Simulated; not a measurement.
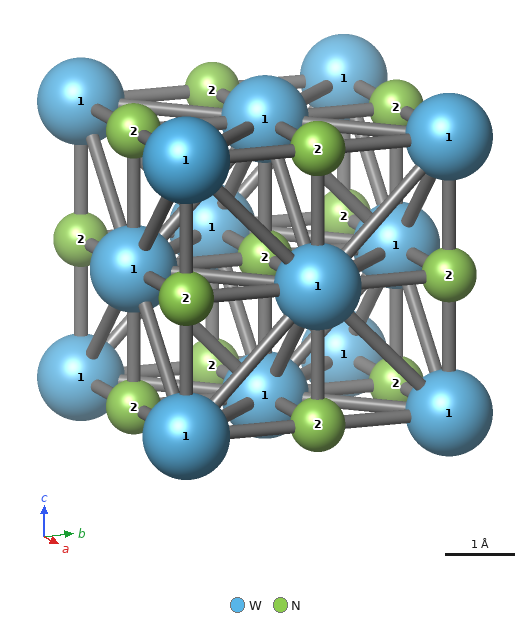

Fig. 1: The structure as given in the input (ball-and-stick view of the cell 4 times as large as that of the calculation, set on its symmetry axes, seen slightly off an axis; atoms are numbered from 1 in the order of the input). Near neighbours in the crystal (not all of them lie inside the picture): W has 6 N at 2.07 Å and 12 W at 2.93 Å; N has 6 W at 2.07 Å.

Run report: WN, geometry relaxation (part 1 of 2)

System: WN (2 atoms in the cell).
Method: DFT PBE, scalar-relativistic, plane waves, PAW, no spin polarisation.

The structure derives from an entry of the Crystallography Open Database. It belongs to a series of runs on one base structure; here: the second end member. Figures and captions count atoms from 1; the log counts them from 0 in places.

**Input file**
```yaml
crystal:
  lattice:
    - [0.0, 2.0692541129, 2.0692541129]
    - [2.0692541129, 0.0, 2.0692541129]
    - [2.0692541129, 2.0692541129, 0.0]
  atoms:
    - { symbol: W, position: [0.0, 0.0, 0.0] }
    - { symbol: "N", position: [0.5, 0.5, 0.5] }
basis:
  ecutwfc: 420
kpoints:
  mp_grid: { grid: [8, 8, 8] }
hamiltonian:
  xc: pbe
scf:
  occupations: { method: gaussian, width: 0.1 }
output:
  forces: true
  stress: true
  eigenvalues: true
relax:
  adjacent_minimum: "off"
  f_tol: 0.05
  max_steps: 80
  cell: { stress_tol: 0.5 }
```

Launched with:
```bash
dft run input.yaml --threads 2 --pin off --max-ram 5120MiB --backend cpu --events-out ev --progress --plain --runs-dir out
```

**The program's output**
```
Engine: dft, x86_64-unknown-linux-gnu
Pseudopotentials: kind: paw
Pseudopotential: W, paw, valence charge 14, recommended cutoff 420 eV (normal), W.paw
Pseudopotential: N, paw, valence charge 5, recommended cutoff 420 eV (normal), N.paw
Functional definition: PBE
  parameter kappa = 0.804
  parameter beta = 0.06672455060314922
  exchange = pbe_x(kappa = kappa, mu = beta*pi^2/3)
  correlation = pbe_c(beta = beta)
Crystal: 2 atoms, lattice volume = 17.720 Å³
Basis set: ecut = 420 eV, 331 PW (Γ), exchange–correlation on 40×40×40 points (8 copies of the dense FFT grid, shifted against one another)
Bands: 14, of which v1, the nominal top of the filled ones, is band 10 counted from 1 (9 counted from 0)
Symmetry: 48 space group operations
Space group: Fm-3m (ITA 225), of the structure as read, at distance tolerance 2.6e-5 Å
k-points: 29 of 512
Non-local potential: W, projectors of the file, l = 0: 3, l = 1: 2, l = 2: 2, l = 3: 1
Non-local potential: N, projectors of the file, l = 0: 2, l = 1: 2, l = 2: 1
PAW form: soft (Blöchl's): semilocal exchange-correlation on the pseudo side does not see the compensation charge
PAW one-centre angular grid: W, 590 points (default); XC on 64 Gauss nodes
PAW one-centre angular grid: N, 110 points (default); XC on 64 Gauss nodes
Initial density: superposition of atomic densities (neutral atoms: chi_scale 0, normalization atom), corrected by the library's trained network
Initial wavefunctions: pseudopotential atomic-orbital guess
Functional: x = pbe(κ = 0.804, μ = 0.2195149727645171), c = pbe(β = 0.06672455060314922)
SCF iter   1: F=—  HF=-10767.596439 eV  |F-HF|=—  |Δ(HF+E_count)|=         —  Δρ=4.89e-3  dr2=1.83e-3  ethr=1.77e-3  ⟨swp⟩=5.1  Hψ=1941  notcnv=0
preconditioner: auto → none  [insulator: Δε(μ)=0.417 eV  Ē_g=12.907 eV  σ=0.100 eV  W_gap=0.93  n_scr=8 (ndim 8)  ℏωp=29.3 eV  f_vac=0.000  D(μ)=0.24/eV (n_scr^D=0)  ε∞_Penn≈6.1]
SCF iter   2: F=—  HF=-10767.596738 eV  |F-HF|=—  |Δ(HF+E_count)|=   2.99e-4  Δρ=2.33e-3  dr2=3.30e-4  ethr=9.63e-6  ⟨swp⟩=1.9  Hψ=737  notcnv=0
SCF iter   3: F=—  HF=-10767.596858 eV  |F-HF|=—  |Δ(HF+E_count)|=   1.20e-4  Δρ=2.87e-4  dr2=5.55e-6  ethr=1.74e-6  ⟨swp⟩=2.4  Hψ=566  notcnv=0
SCF iter   4: F=—  HF=-10767.596857 eV  |F-HF|=—  |Δ(HF+E_count)|=   1.84e-6  Δρ=5.21e-5  dr2=1.51e-7  ethr=2.92e-8  ⟨swp⟩=2.4  Hψ=641  notcnv=0
iter 5 did not close the SCF: its close was put off for the readings that it lacked (scf_convergence_deferred on its scf_iter line)
SCF iter   5: F=-10767.596857 eV  HF=-10767.596857 eV  |F-HF|=7.00e-10  |Δ(HF+E_count)|=   1.09e-7  Δρ=5.30e-6  dr2=2.82e-9  ethr=7.96e-10  ⟨swp⟩=2.0  Hψ=662  notcnv=0
SCF iter   6: F=-10767.596857 eV  HF=-10767.596857 eV  |F-HF|=0.00e0  |Δ(HF+E_count)|=  8.91e-11  Δρ=4.32e-7  dr2=9.66e-12  ethr=1.49e-11  ⟨swp⟩=2.4  Hψ=1339  notcnv=0
SCF 1 converged in 6 iterations: F = -10767.596857 eV  dr2 = 9.66e-12
  greatest PAW one-centre occupation: 0.999 electrons in one spin orbital (limit 2), on the W atom at site 0 (counted from 0), in its partial waves of l = 0
relax step   1: F+E_penalty+E_count = -10767.59685673 eV  Δ(F+E_penalty+E_count) = +0.000e0 eV  max|allowed force component| = 7.889e-30 eV/Å  Δτ_max = 0.0000 Å  P = +74.755 GPa  Ω = 17.720 Å³  (6 SCF iters, dr2 threshold 1.00e-7 eV, accepted)
Crystal: 2 atoms, lattice volume = 20.440 Å³
Basis set: ecut = 420 eV, 411 PW (Γ), exchange–correlation on 40×40×40 points (8 copies of the dense FFT grid, shifted against one another)
Initial density: handed on by an earlier stage of this run
Initial wavefunctions: those handed on with the density
iter 1 solved again at ethr=1.41e-3 eV; its pass at ethr=3.10e-3 eV (dr2=2.69e-1 eV) is discarded
SCF iter   1: F=—  HF=-10768.225993 eV  |F-HF|=—  |Δ(HF+E_count)|=         —  Δρ=3.53e-2  dr2=2.69e-1  ethr=1.41e-3  ⟨swp⟩=1.0  Hψ=2580  notcnv=0
preconditioner: auto → none  [insulator: Δε(μ)=0.264 eV  Ē_g=11.191 eV  σ=0.100 eV  W_gap=0.56  n_scr=8 (ndim 8)  ℏωp=27.2 eV  f_vac=0.000  D(μ)=0.63/eV (n_scr^D=0)  ε∞_Penn≈6.9]
SCF iter   2: F=—  HF=-10768.174371 eV  |F-HF|=—  |Δ(HF+E_count)|=   5.16e-2  Δρ=1.40e-2  dr2=4.87e-2  ethr=1.41e-3  ⟨swp⟩=2.1  Hψ=528  notcnv=0
SCF iter   3: F=—  HF=-10768.163154 eV  |F-HF|=—  |Δ(HF+E_count)|=   1.12e-2  Δρ=1.63e-3  dr2=4.19e-4  ethr=2.56e-4  ⟨swp⟩=2.1  Hψ=601  notcnv=0
SCF iter   4: F=—  HF=-10768.163070 eV  |F-HF|=—  |Δ(HF+E_count)|=   8.34e-5  Δρ=2.97e-4  dr2=1.17e-5  ethr=2.21e-6  ⟨swp⟩=2.1  Hψ=613  notcnv=0
SCF iter   5: F=—  HF=-10768.163052 eV  |F-HF|=—  |Δ(HF+E_count)|=   1.77e-5  Δρ=3.40e-5  dr2=1.08e-7  ethr=6.17e-8  ⟨swp⟩=2.6  Hψ=604  notcnv=0
SCF iter   6: F=-10768.163053 eV  HF=-10768.163053 eV  |F-HF|=2.39e-9  |Δ(HF+E_count)|=   4.23e-8  Δρ=4.35e-6  dr2=3.20e-9  ethr=5.68e-10  ⟨swp⟩=3.3  Hψ=1593  notcnv=0
SCF 2 converged in 6 iterations: F = -10768.163053 eV  dr2 = 3.20e-9
relax step   2: F+E_penalty+E_count = -10768.16305253 eV  Δ(F+E_penalty+E_count) = -5.662e-1 eV  max|allowed force component| = 3.747e-30 eV/Å  Δτ_max = 0.0000 Å  P = +1.751 GPa  Ω = 20.440 Å³  energy of the carried Pulay correction = -9.132e-3 eV  (6 SCF iters, dr2 threshold 2.00e-7 eV, accepted)
Crystal: 2 atoms, lattice volume = 20.516 Å³
iter 1 solved again at ethr=7.31e-7 eV; its pass at ethr=3.10e-3 eV (dr2=1.39e-4 eV) is discarded
SCF iter   1: F=—  HF=-10768.163367 eV  |F-HF|=—  |Δ(HF+E_count)|=         —  Δρ=7.91e-4  dr2=1.35e-4  ethr=7.31e-7  ⟨swp⟩=2.0  Hψ=2118  notcnv=0
preconditioner: auto → none  [insulator: Δε(μ)=0.106 eV  Ē_g=11.244 eV  σ=0.100 eV  W_gap=0.54  n_scr=8 (ndim 8)  ℏωp=27.2 eV  f_vac=0.000  D(μ)=0.54/eV (n_scr^D=0)  ε∞_Penn≈6.8]
SCF iter   2: F=—  HF=-10768.163324 eV  |F-HF|=—  |Δ(HF+E_count)|=   4.29e-5  Δρ=2.99e-4  dr2=2.23e-5  ethr=7.12e-7  ⟨swp⟩=1.2  Hψ=429  notcnv=0
iter 3 did not close the SCF: its close was put off for the readings that it lacked (scf_convergence_deferred on its scf_iter line)
SCF iter   3: F=-10768.163319 eV  HF=-10768.163319 eV  |F-HF|=8.29e-8  |Δ(HF+E_count)|=   4.96e-6  Δρ=3.47e-5  dr2=1.81e-7  ethr=1.17e-7  ⟨swp⟩=1.8  Hψ=491  notcnv=0
iter 4 did not close the SCF: its close was put off for the readings that it lacked (scf_convergence_deferred on its scf_iter line)
SCF iter   4: F=-10768.163319 eV  HF=-10768.163319 eV  |F-HF|=9.40e-10  |Δ(HF+E_count)|=   1.20e-8  Δρ=6.14e-6  dr2=4.30e-9  ethr=9.55e-10  ⟨swp⟩=2.3  Hψ=576  notcnv=0
iter 5 did not close the SCF: its close was put off for the readings that it lacked (scf_convergence_deferred on its scf_iter line)
SCF iter   5: F=-10768.163319 eV  HF=-10768.163319 eV  |F-HF|=0.00e0  |Δ(HF+E_count)|=  3.97e-10  Δρ=6.54e-7  dr2=2.97e-11  ethr=2.27e-11  ⟨swp⟩=2.7  Hψ=625  notcnv=0
SCF iter   6: F=-10768.163319 eV  HF=-10768.163319 eV  |F-HF|=5.46e-12  |Δ(HF+E_count)|=  1.09e-11  Δρ=7.61e-8  dr2=9.69e-13  ethr=1.00e-12  ⟨swp⟩=1.0  Hψ=948  notcnv=0
SCF 3 converged in 6 iterations: F = -10768.163319 eV  dr2 = 9.69e-13
relax step   3: F+E_penalty+E_count = -10768.16331873 eV  Δ(F+E_penalty+E_count) = -2.662e-4 eV  max|allowed force component| = 4.142e-30 eV/Å  Δτ_max = 0.0000 Å  P = +0.382 GPa  Ω = 20.516 Å³  energy of the carried Pulay correction = -9.367e-3 eV  (6 SCF iters, dr2 threshold 2.00e-7 eV, accepted)
Basis set: ecut = 420 eV, 411 PW (Γ), exchange–correlation on 48×48×48 points (8 copies of the dense FFT grid, shifted against one another)
Initial wavefunctions: pseudopotential atomic-orbital guess (no wavefunctions were taken with the density)
iter 1 solved again at ethr=4.40e-7 eV; its pass at ethr=3.10e-3 eV (dr2=8.36e-5 eV) is discarded
SCF iter   1: F=—  HF=-10768.181326 eV  |F-HF|=—  |Δ(HF+E_count)|=         —  Δρ=1.31e-3  dr2=6.93e-5  ethr=4.40e-7  ⟨swp⟩=3.1  Hψ=2926  notcnv=0
preconditioner: auto → none  [insulator: Δε(μ)=0.113 eV  Ē_g=11.246 eV  σ=0.100 eV  W_gap=0.57  n_scr=8 (ndim 8)  ℏωp=27.2 eV  f_vac=0.000  D(μ)=0.54/eV (n_scr^D=0)  ε∞_Penn≈6.8]
SCF iter   2: F=—  HF=-10768.181393 eV  |F-HF|=—  |Δ(HF+E_count)|=   6.67e-5  Δρ=6.05e-4  dr2=1.02e-5  ethr=3.65e-7  ⟨swp⟩=2.3  Hψ=536  notcnv=0
SCF iter   3: F=—  HF=-10768.181422 eV  |F-HF|=—  |Δ(HF+E_count)|=   2.91e-5  Δρ=7.71e-5  dr2=2.08e-7  ethr=5.35e-8  ⟨swp⟩=2.0  Hψ=558  notcnv=0
SCF iter   4: F=—  HF=-10768.181423 eV  |F-HF|=—  |Δ(HF+E_count)|=   1.07e-6  Δρ=5.43e-6  dr2=4.11e-9  ethr=1.10e-9  ⟨swp⟩=2.1  Hψ=590  notcnv=0
iter 5 did not close the SCF: its close was put off for the readings that it lacked (scf_convergence_deferred on its scf_iter line)
SCF iter   5: F=-10768.181423 eV  HF=-10768.181423 eV  |F-HF|=7.28e-12  |Δ(HF+E_count)|=  8.68e-10  Δρ=1.13e-6  dr2=1.05e-10  ethr=2.16e-11  ⟨swp⟩=2.0  Hψ=657  notcnv=0
SCF iter   6: F=-10768.181423 eV  HF=-10768.181423 eV  |F-HF|=1.82e-12  |Δ(HF+E_count)|=  3.82e-11  Δρ=7.68e-8  dr2=4.60e-13  ethr=1.00e-12  ⟨swp⟩=2.0  Hψ=1192  notcnv=0
SCF 4 converged in 6 iterations: F = -10768.181423 eV  dr2 = 4.60e-13
relax step   4: F+E_penalty+E_count = -10768.18142333 eV  Δ(F+E_penalty+E_count) = -1.810e-2 eV  max|allowed force component| = 2.136e-30 eV/Å  Δτ_max = 0.0000 Å  P = +1.469 GPa  Ω = 20.516 Å³  stress off target by 1.47e0 GPa  SCF on the basis re-selected at this cell (its energy is not comparable with the rows above)  (6 SCF iters)
basis re-selected at this cell: Δ(F+E_penalty+E_count) = -1.810e-2 eV, ΔP = +1.087 GPa vs the last step (what re-selecting the basis moved, of the pressure what is left beyond the Pulay correction that the steps carried, after the strain that the cell walked since its last selection, with what the two solves' SCF thresholds leave and, on support functions, any second-order correction that the steps lacked; it is no measure of the basis error at this ecutwfc). The dense FFT grid was sized anew with the basis: this SCF ran on 24×24×24 points, the steps before it on 20×20×20, so part of this shift can come from that change (see relax.cell in the input reference). This SCF's stress stands 1.47e0 GPa from its target on what of the cell is left free (relax.cell.stress_tol is 5.00e-1 GPa) and its largest allowed force component is 2.14e-30 eV/Å (relax.f_tol is 5.00e-2 eV/Å): not within both, so this SCF does not close the relaxation
Crystal: 2 atoms, lattice volume = 20.597 Å³
iter 1 solved again at ethr=8.22e-7 eV; its pass at ethr=3.10e-3 eV (dr2=1.56e-4 eV) is discarded
SCF iter   1: F=—  HF=-10768.181579 eV  |F-HF|=—  |Δ(HF+E_count)|=         —  Δρ=8.32e-4  dr2=1.51e-4  ethr=8.22e-7  ⟨swp⟩=2.0  Hψ=2113  notcnv=0
preconditioner: auto → none  [insulator: Δε(μ)=0.101 eV  Ē_g=11.201 eV  σ=0.100 eV  W_gap=0.52  n_scr=8 (ndim 8)  ℏωp=27.1 eV  f_vac=0.000  D(μ)=0.55/eV (n_scr^D=0)  ε∞_Penn≈6.9]
SCF iter   2: F=—  HF=-10768.181549 eV  |F-HF|=—  |Δ(HF+E_count)|=   3.02e-5  Δρ=3.12e-4  dr2=2.45e-5  ethr=7.96e-7  ⟨swp⟩=1.2  Hψ=431  notcnv=0
SCF iter   3: F=—  HF=-10768.181543 eV  |F-HF|=—  |Δ(HF+E_count)|=   5.46e-6  Δρ=3.75e-5  dr2=2.16e-7  ethr=1.29e-7  ⟨swp⟩=1.8  Hψ=492  notcnv=0
iter 4 did not close the SCF: its close was put off for the readings that it lacked (scf_convergence_deferred on its scf_iter line)
SCF iter   4: F=-10768.181543 eV  HF=-10768.181543 eV  |F-HF|=7.15e-10  |Δ(HF+E_count)|=   1.14e-8  Δρ=6.61e-6  dr2=4.58e-9  ethr=1.14e-9  ⟨swp⟩=2.4  Hψ=561  notcnv=0
iter 5 did not close the SCF: its close was put off for the readings that it lacked (scf_convergence_deferred on its scf_iter line)
SCF iter   5: F=-10768.181543 eV  HF=-10768.181543 eV  |F-HF|=1.64e-11  |Δ(HF+E_count)|=  6.95e-10  Δρ=6.76e-7  dr2=2.73e-11  ethr=2.41e-11  ⟨swp⟩=2.7  Hψ=643  notcnv=0
SCF iter   6: F=-10768.181543 eV  HF=-10768.181543 eV  |F-HF|=5.46e-12  |Δ(HF+E_count)|=  3.27e-11  Δρ=6.68e-8  dr2=5.24e-13  ethr=1.00e-12  ⟨swp⟩=1.0  Hψ=928  notcnv=0
SCF 5 converged in 6 iterations: F = -10768.181543 eV  dr2 = 5.24e-13
relax step   5: F+E_penalty+E_count = -10768.18154339 eV  Δ(F+E_penalty+E_count) = -1.201e-4 eV  max|allowed force component| = 2.472e-29 eV/Å  Δτ_max = 0.0000 Å  P = +0.056 GPa  Ω = 20.597 Å³  energy of the carried Pulay correction = -2.665e-4 eV  (6 SCF iters, dr2 threshold 2.00e-7 eV, accepted)
iter 1 solved again at ethr=2.21e-8 eV; its pass at ethr=3.10e-3 eV (dr2=4.21e-6 eV) is discarded
```

The PBE cell relaxation behind this (2 atoms in its input) needed 1.7 s of wall time on 2 threads of Intel Xeon 6975P-C (Granite Rapids), with a peak memory of 0.31 GiB. The host was shared, and the program was a development build.
